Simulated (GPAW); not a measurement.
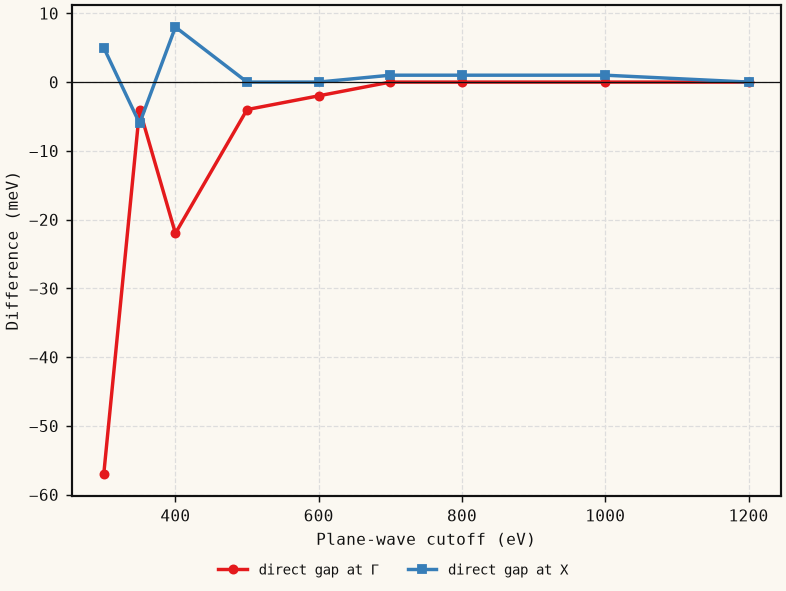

Gaps of cubic antiperovskite-type Sr₃SbN, space group Pm-3m (No. 221), 5 atoms in the cell (cubic a = 5.195 Å) as the plane-wave cutoff is raised, all else fixed. The plot shows differences from the last run. Method: RPBE, the program's PAW data sets (release 1.2.1) made for this functional, no spin polarisation, no spin-orbit coupling, 4×4×4 k mesh, Fermi-Dirac smearing of 0.05 eV (GPAW).

Which plane-wave cutoff is enough for 10 meV?

Answer. The direct gap at Γ starts −57 meV from the last run and stays within 10 meV of it from 500 eV on. The direct gap at X stays within 10 meV of the last run throughout. The approach isn't monotonic for the direct gap at Γ.

| plane-wave cutoff | direct gap at Γ (eV) | direct gap at X (eV) |
| --- | --- | --- |
| 300 eV | 0.296 | 2.084 |
| 350 eV | 0.349 | 2.073 |
| 400 eV | 0.331 | 2.087 |
| 500 eV | 0.349 | 2.079 |
| 600 eV | 0.351 | 2.079 |
| 700 eV | 0.353 | 2.080 |
| 800 eV | 0.353 | 2.080 |
| 1000 eV | 0.353 | 2.080 |
| 1200 eV | 0.353 | 2.079 |

Spin-orbit coupling is left out, which matters for Sb. LDA, GGA and most meta-GGA functionals understate gaps. The cell comes from a database of computed structures, and whether it is the stable form of this composition wasn't checked.

Time and hardware: 9 timed runs behind this needed 12 to 71 s of wall time each (median 27 s), on one thread of Intel Xeon Platinum 8488C (Sapphire Rapids). The hosts were shared, so the times are rough.
